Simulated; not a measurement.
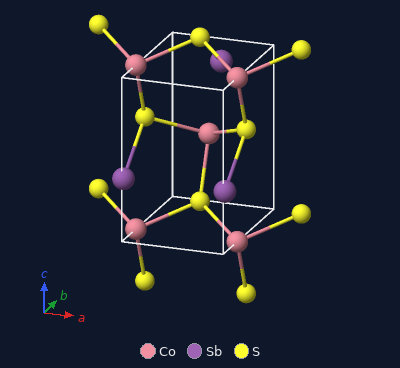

CoSbS, space group Pmn2_1 (No. 31), a = 3.620 Å, b = 4.849 Å, c = 5.817 Å, α = 90.00°, β = 90.00°, γ = 90.00°

```tsv
site	Wyckoff	x	y	z
Co	2a	0.0000	0.2802	0.9993
Sb	2a	0.0000	0.0367	0.3732
S	2a	0.0000	0.4568	0.6351
```

Source: the end point of a relaxation with the program, DFT, PAW plane waves, r2scan.

**Compute the Voronoi cell of each site (no radii): faces and volume.**

```json
{"site": "Co", "faces above 1 % of the sphere": "6", "volume (Å³)": "14.02", "solid angle by neighbour (%)": "S 54 Sb 46"}
{"site": "Sb", "faces above 1 % of the sphere": "15", "volume (Å³)": "19.28", "solid angle by neighbour (%)": "Co 46 S 36 Sb 18"}
{"site": "S", "faces above 1 % of the sphere": "15", "volume (Å³)": "17.76", "solid angle by neighbour (%)": "Co 54 Sb 36 S 10"}
```

Weighted by multiplicity the volumes add up to the cell volume, 102.1 Å³.

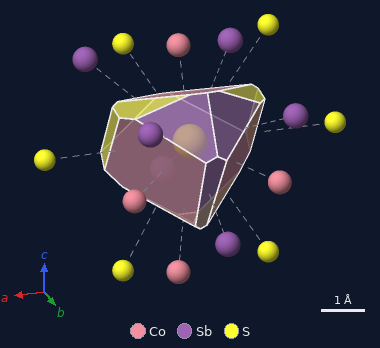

The computed Voronoi cell of S, with the neighbours that bound it.

Time and hardware: the run behind this (6 atoms in its input) needed 3.4 min (wall time) on 2 threads of Arm Neoverse V1. Command: `dft run input.yaml --threads 2 --pin off --max-ram 4096MiB --backend cpu --events-out ev --progress --plain --runs-dir out`. The host was shared, so the time is rough. The program was a development build.
